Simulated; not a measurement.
**In2SbAs: 6 runs along one coordinate**

System: In2SbAs (R3m, 4 atoms in the cell).
Method: Kohn-Sham DFT of a periodic cell, r2SCAN, built-in PAW, no spin polarisation.

The 6 runs differ only in the geometry, by an even scaling of the cell at fixed fractional positions. The structure derives from a Materials Project entry.

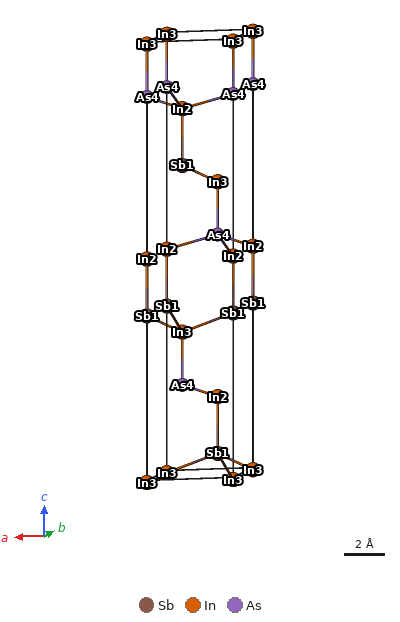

Figure 1. The structure of run 4 (ball-and-stick view of the cell 3 times as large as that of the calculation, set on its symmetry axes, seen at an oblique angle; atoms are numbered from 1 in the order of the input). An atom can appear more than once, as a periodic image.

## Input of run 4
```yaml
crystal:
  lattice:
    - [2.2698330372, 1.3104887151, 7.4013705548]
    - [-2.2698330372, 1.3104887151, 7.4013705548]
    - [0.0, -2.6209774301, 7.4013705548]
  atoms:
    - { symbol: Sb, position: [0.624691, 0.624691, 0.624691] }
    - { symbol: In, position: [0.495133, 0.495133, 0.495133] }
    - { symbol: In, position: [0.004911, 0.004911, 0.004911] }
    - { symbol: As, position: [0.125265, 0.125265, 0.125265] }
hamiltonian:
  xc: r2scan
  pseudopotentials: { kind: paw }
kpoints:
  mp_grid: { grid: [7, 7, 7] }
scf:
  occupations: { method: fermi_dirac, width: 0.05 }
output:
  forces: true
  stress: true
  eigenvalues: true
```

Command:
```bash
dft run input.yaml --threads 2 --pin off --max-ram 5632MiB --backend cpu --events-out ev --progress --plain --runs-dir out
```

Run 3 differs from it as follows:
```diff
-    - [2.2698330372, 1.3104887151, 7.4013705548]
-    - [-2.2698330372, 1.3104887151, 7.4013705548]
-    - [0.0, -2.6209774301, 7.4013705548]
+    - [2.2545987994, 1.3016932238, 7.3516954302]
+    - [-2.2545987994, 1.3016932238, 7.3516954302]
+    - [0.0, -2.6033864475, 7.3516954302]
```

## Results, with one run withheld

```tsv
run	volume per atom (Å³)	free energy per atom, from the lowest run given (meV)	pressure (GPa)
1	31.043	3.13	1.33
2	31.703	0.00	0.21
3	32.364	?	?
4	33.024	6.29	−1.66
5	34.345	26.30	−3.13
6	35.006	40.50	−3.74
```

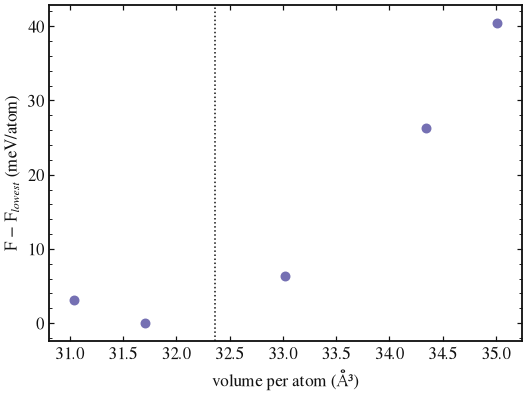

Figure 2. Free energy per atom of the runs given; the dotted line marks run 3.

What should run 3 give?

A cubic polynomial in V^(−2/3) (the Birch–Murnaghan form), fitted to the 5 runs given, misses them by under 0.01 meV per atom. With x = V^(−2/3) − 0.09726 Å⁻², it reads F = 5.728 − 5052.9 x + 1.0861e+06 x² + 4.8206e+06 x³ (meV per atom). At run 3 it gives 1.22 meV per atom, and the run itself gives 1.21. The slope of the fit gives a pressure −dF/dV of −0.78 GPa there, and the run prints −0.78 GPa. The fit has its minimum at 31.837 Å³ per atom, where V d²F/dV² gives 49.6 GPa. Cell shape and fractional positions are held, so this is the stiffness under even scaling; the relaxed bulk modulus wasn't computed.

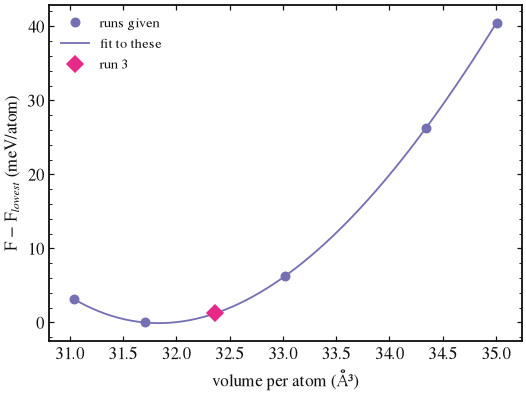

Figure 3. The fit and the withheld run.

## Output, shortened to warnings, some set-up lines, iterations and results (run 3)
```
Basis set: ecut = 500 eV, 3315 PW (Γ), FFT grids on a1−a3, a2−a3, a3, exchange–correlation on 144×144×240 points (64 copies of the dense FFT grid, shifted against one another)
Symmetry: 6 space group operations
k-points: 44 of 343 (time reversal used)
Initial density: superposition of atomic densities (neutral atoms: chi_scale 0, normalization atom), corrected by the library's trained network
[...]
SCF iter   1: F=—  HF=-22588.483527 eV  |F-HF|=—  |Δ(HF+E_count)|=         —  Δρ=5.99e-3  dr2=3.23e-2  dr2_τ=1.27e-2  ethr=1.77e-3  ⟨swp⟩=7.0  Hψ=6766  notcnv=0
SCF iter   2: F=—  HF=-22588.493213 eV  |F-HF|=—  |Δ(HF+E_count)|=   9.69e-3  Δρ=2.45e-3  dr2=6.19e-3  dr2_τ=1.59e-4  ethr=5.76e-5  ⟨swp⟩=2.0  Hψ=3282  notcnv=0  defer=62
SCF iter   3: F=—  HF=-22588.493384 eV  |F-HF|=—  |Δ(HF+E_count)|=   1.71e-4  Δρ=7.64e-4  dr2=8.05e-4  dr2_τ=1.05e-5  ethr=1.11e-5  ⟨swp⟩=3.0  Hψ=2292  notcnv=0  defer=62
SCF iter   4: F=—  HF=-22588.493507 eV  |F-HF|=—  |Δ(HF+E_count)|=   1.23e-4  Δρ=1.73e-4  dr2=6.64e-5  dr2_τ=1.89e-6  ethr=1.44e-6  ⟨swp⟩=2.0  Hψ=2664  notcnv=0  defer=62
SCF iter   5: F=—  HF=-22588.493485 eV  |F-HF|=—  |Δ(HF+E_count)|=   2.18e-5  Δρ=7.37e-5  dr2=8.45e-6  dr2_τ=1.81e-7  ethr=1.18e-7  ⟨swp⟩=2.0  Hψ=2669  notcnv=0  defer=62
SCF iter   6: F=—  HF=-22588.493490 eV  |F-HF|=—  |Δ(HF+E_count)|=   5.45e-6  Δρ=1.77e-5  dr2=8.43e-7  dr2_τ=1.02e-8  ethr=1.51e-8  ⟨swp⟩=2.4  Hψ=2209  notcnv=0  defer=62
SCF iter   7: F=-22588.493491 eV  HF=-22588.493491 eV  |F-HF|=1.86e-8  |Δ(HF+E_count)|=   2.07e-7  Δρ=6.14e-6  dr2=6.51e-8  dr2_τ=1.59e-9  ethr=1.79e-10  ⟨swp⟩=9.1  Hψ=7712  …
SCF 1 converged in 7 iterations: F = -22588.493491 eV  dr2 = 6.51e-8
SCF converged after 7 iterations
Free energy (F): -22588.493491 eV
Harris-Foulkes:  -22588.493491 eV  (|F-HF|=1.86e-8)
Internal energy: -22588.492325 eV  (E = F + TS)
E sigma→0 (E₀):  -22588.492908 eV
Entropy (-TS):   -0.001166 eV (-0.292 meV/atom)
Fermi energy:    6.976527 eV
--- Per-component energies (eV) ---
  E_band       = -641.594918
  E_kinetic    = 793.787066
  E_local      = -6641.057528  (includes V_loc(G=0)·N_el)
  E_nonlocal   = 429.378181
  E_hartree    = 3032.406056
  E_xc         = -601.762010
  E_vxc        = -398.313493  (∫ρ·V_xc dr)
  E_paw        = -14820.708289  (= ΣΔE_a)
  E_vpaw       = -916.311644  (= ΣTr[D̂ρ^β])
  E_aug_tail   = 0.000009  (compensation charges beyond the density's cutoff)
  E_vtau       = 26.121021  (kinetic-family band-sum trace: ∫τ·v_τ [+ j·A + Jᵃ·Aᵃ] dr)
  E_ewald      = -4781.515529
  E_core_change = 0.979721  (= ΣΔE_core)
  E_smearing   = -0.001166  (= −TS)
  E_closure    = -0.000000  (closes the sum)
  Σ components = -22588.493491   (vs F -22588.493491, Δ=0.00e0)
--- Forces (eV/Å), atoms counted from 1 ---
  atom   1  Sb     0.00000000    -0.00000000    -0.02285630
  atom   2  In     0.00000000     0.00000000     0.03841010
  atom   3  In     0.00000000    -0.00000000    -0.02808275
  atom   4  As     0.00000000     0.00000000     0.01253573
  max |Σ_I F_I| component: 6.78e-6 eV/Å
--- Stress (GPa, compression-positive) ---
       -0.818927       0.000000       0.000000
        0.000000      -0.818927       0.000000
        0.000000       0.000000      -0.706084
  P = ⅓ Tr σ = -0.7813 GPa (-7.813 kbar)
```

Run times: 6 timed runs behind this (r2SCAN single point; inputs of 4 atoms) needed 18 to 27 s of wall time each (median 19 s), on 2 threads of Arm Neoverse V2. The hosts were shared with other jobs. The program was a development build.
